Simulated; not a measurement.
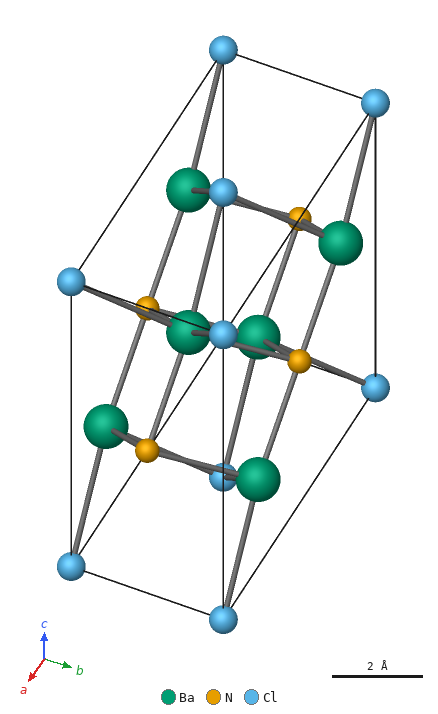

Drawn in the ball-and-stick manner and seen along [111]. One conventional unit cell is framed, with atoms on its boundary repeated.

Unit-cell dimensions: a = 7.107 Å, b = 3.951 Å, c = 7.983 Å, α = 90.00°, β = 107.26°, γ = 90.00°.

Connected in the drawing: Ba–Cl up to 4.12 Å, Ba–N up to 3.44 Å (cut-off distances).

The composition is Ba2NCl.

> What are the crystal system and the lattice centring?

Base-centred monoclinic.

> What is the topology of the bonding, in broad terms?

The bonds build a three-dimensional framework.

Its origin is a structure listed in the Materials Project. The cell was then strained or its atoms displaced on purpose. A calculation with the program used it as input.

Time and hardware: the r2SCAN single point behind this (4 atoms in its input) took 16 s of wall time on 4 threads of Arm Neoverse V1, with a peak memory of 0.83 GiB. The host was shared, and the program was a development build.
